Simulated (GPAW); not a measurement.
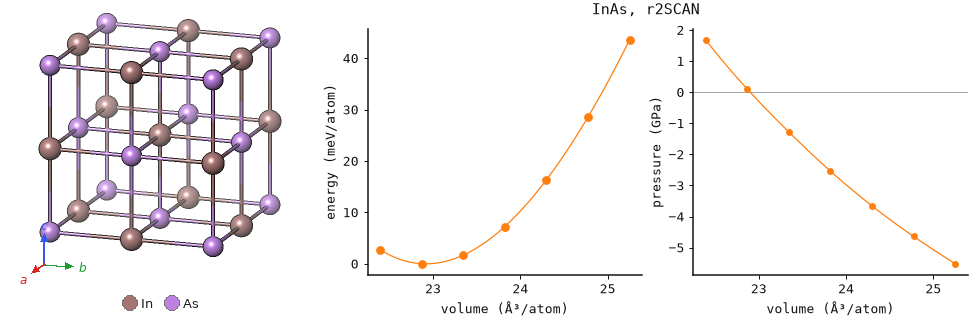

How it was computed, with GPAW 26.7.0: PAW DFT in plane waves, on a grid or in atomic orbitals, no spin polarisation; energies at scaled volumes of the given cell, shape and fractions fixed, counted from the fit's minimum, third-order Birch-Murnaghan fit. Level: r2SCAN.

- k mesh: 8×8×8
- occupations: Fermi–Dirac
- smearing width: 0.05 eV
- potentials: GPAW PAW data sets (gpaw data 1.2.1)
- wave cutoff: 600 eV
- program settings: basis pw

Cell as given: a = 4.069 Å, b = 4.069 Å, c = 4.069 Å, α = 60.00°, β = 60.00°, γ = 60.00°; 2 atoms.

Caption: Energy and pressure against volume for InAs, space group Fm-3m (No. 225). The conventional cell is drawn beside the plot.

A third-order Birch–Murnaghan fit gives V0 = 22.92 Å³/atom, B0 = 70.2 GPa and B′ = 4.5. The energy is 2.77 meV/atom at volume 22.39 Å³/atom and 43.54 meV/atom at 25.25 Å³/atom; the lowest computed point is at volume 22.87 Å³/atom (0.04 meV/atom), and no other minimum shows. The pressure falls from 1.68 GPa at volume 22.39 Å³/atom to −5.52 GPa at 25.25 Å³/atom, and changes sign near 22.90 Å³/atom.

Limits of the calculation: the fit and the printed pressures may not fully agree, or the minimum may lie near the end of the range.

Timing: the r2SCAN equation of state behind this (2 atoms in its input) took 8.3 min of wall time on one thread of Arm Neoverse V2. The host was shared with other jobs, which can slow a run.
